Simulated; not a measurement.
# KSc2F7: normal modes

Aim: for KSc2F7, relax the cell and get the zone-centre phonons.

Computed with an electronic-structure code (DFT PBE, scalar-relativistic, plane waves, PAW, unless a step's input says otherwise).

### 1 Starting point

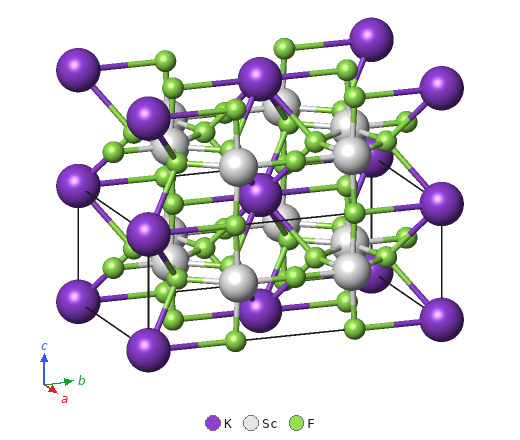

Start, viewed slightly off an axis; potassium purple, scandium white, fluorine green. 1×1×2 cells are drawn. Atoms on the faces are drawn again on the opposite ones. The cell drawn here is the conventional one.

Structure file:

```cif
data_structure
_symmetry_space_group_name_H-M 'P 1'
_symmetry_Int_Tables_number 1
_cell_length_a 6.2243
_cell_length_b 6.2243
_cell_length_c 4.0483
_cell_angle_alpha 90.000
_cell_angle_beta 90.000
_cell_angle_gamma 116.570
_cell_volume 140.27
loop_
_atom_site_label
_atom_site_type_symbol
_atom_site_fract_x
_atom_site_fract_y
_atom_site_fract_z
_atom_site_occupancy
K1 K 0.00000 0.00000 0.00000 1
Sc1 Sc 0.30658 0.69342 0.50000 1
Sc2 Sc 0.69342 0.30658 0.50000 1
F1 F 0.29680 0.70320 0.00000 1
F2 F 0.70320 0.29680 0.00000 1
F3 F 0.33323 0.04528 0.50000 1
F4 F 0.66677 0.95472 0.50000 1
F5 F 0.04528 0.33323 0.50000 1
F6 F 0.95472 0.66677 0.50000 1
F7 F 0.50000 0.50000 0.50000 1
```

The structure comes from the Materials Project (structure only).

### 2 A first look at the start

input.yaml reads:

```yaml
crystal:
  lattice:
    - [3.2720679751, -5.2948105332, 0.0]
    - [3.2720679751, 5.2948105332, 0.0]
    - [0.0, 0.0, 4.04834484]
  atoms:
    - { symbol: K, position: [0.0, 0.0, 0.0] }
    - { symbol: Sc, position: [0.30657857, 0.69342143, 0.5] }
    - { symbol: Sc, position: [0.69342143, 0.30657857, 0.5] }
    - { symbol: F, position: [0.29680315, 0.70319685, 0.0] }
    - { symbol: F, position: [0.70319685, 0.29680315, 0.0] }
    - { symbol: F, position: [0.33323063, 0.04528462, 0.5] }
    - { symbol: F, position: [0.66676937, 0.95471538, 0.5] }
    - { symbol: F, position: [0.04528462, 0.33323063, 0.5] }
    - { symbol: F, position: [0.95471538, 0.66676937, 0.5] }
    - { symbol: F, position: [0.5, 0.5, 0.5] }
basis:
  ecutwfc: 420
kpoints:
  mp_grid: { grid: [4, 4, 4] }
hamiltonian:
  xc: pbe
scf:
  occupations: { method: gaussian, width: 0.1 }
output:
  forces: true
  stress: true
  eigenvalues: true
```

The run is started by

```sh
dft run input.yaml --threads 2 --pin off --max-ram 5120MiB --backend cpu --events-out ev --progress --plain --runs-dir out
```

Output, shortened:

```text
[...]
SCF converged after 7 iterations
Free energy (F): -11486.021899 eV
[...]
E sigma→0 (E₀):  -11486.021899 eV
Fermi energy:    5.231547 eV
[...]
--- Forces (eV/Å), atoms counted from 1 ---
  atom   1  K      0.00000000    -0.00000000     0.00000000
  atom   2  Sc     0.00000000    -0.03075932    -0.00000000
  atom   3  Sc     0.00000000     0.03075932     0.00000000
  atom   4  F      0.00000000    -0.01616238    -0.00000000
  atom   5  F      0.00000000     0.01616238     0.00000000
  atom   6  F     -0.00846554     0.04089070     0.00000000
  atom   7  F      0.00846554    -0.04089070    -0.00000000
  atom   8  F     -0.00846554    -0.04089070    -0.00000000
[...]
--- Stress (GPa, compression-positive) ---
        2.610214       0.000000      -0.000000
        0.000000       2.791494       0.000000
       -0.000000       0.000000       2.452252
  P = ⅓ Tr σ = 2.6180 GPa (26.180 kbar)
--- Band table (eV; the first three rows and the last of 21) ---
[...]
```

Run time: 2.5 s. Hardware: 2 threads of Intel Xeon 6975P-C (Granite Rapids), shared host; peak memory 0.51 GiB.

The probe gives pressure 2.6 GPa, largest force 0.04 eV/Å, gap on this mesh 5.87 eV. The gap decides the next run's mesh: 4×4×6 points and a smearing of 0.02 eV.

(Part 1 of 3 ends here.)
